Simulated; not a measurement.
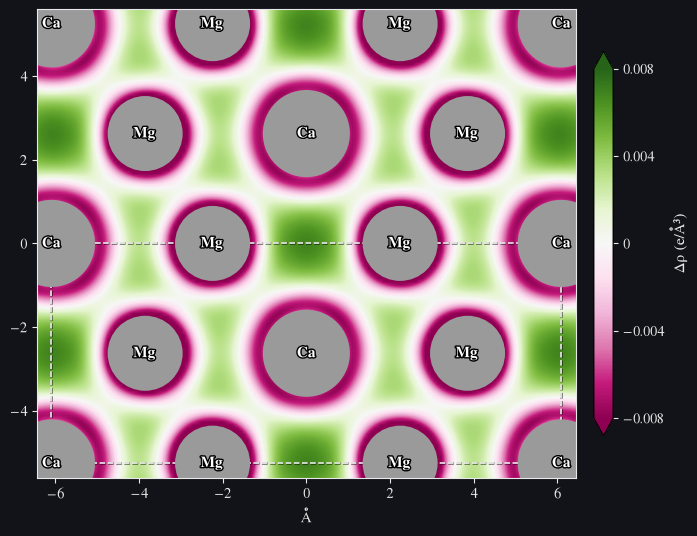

CaMg₂: difference of two self-consistent densities at the same geometry, ρ(r2SCAN) − ρ(LDA), on the (11̄0) plane of the conventional cell. Grey discs cover the cores, where the PAW densities can't be compared. Cores are masked to 1.0 Å (Ca) and 0.9 Å (Mg).

Space group I4/mmm. The cell comes from a database of computed structures, not from a measurement.

Both runs: unnamed code, scalar-relativistic, plane waves and PAW, same cutoff, k-points and PAW files (made with PBE).

What differs between the two levels of theory?

Against LDA, and outside the masked cores, the largest gain, 0.007 e/Å³, lies 2.2 Å from a magnesium nucleus and 2.6 Å from a calcium one, and the largest loss lies at the edge of the masked core of Mg. Bader charges are Ca +0.98 and Mg −0.49 e with LDA and Ca +1.20 and Mg −0.60 e with r2SCAN. Among metals such charges hang on how the charge between the atoms is shared out. At this volume the pressure is −2 GPa with LDA and 0 GPa with r2SCAN.

Run times: of two timed runs behind this (inputs of 3 atoms), the shorter needed 42 s of wall time and the longer 63 s, on one thread of Arm Neoverse N1. The hosts were shared, so the times are rough. The program was a development build.
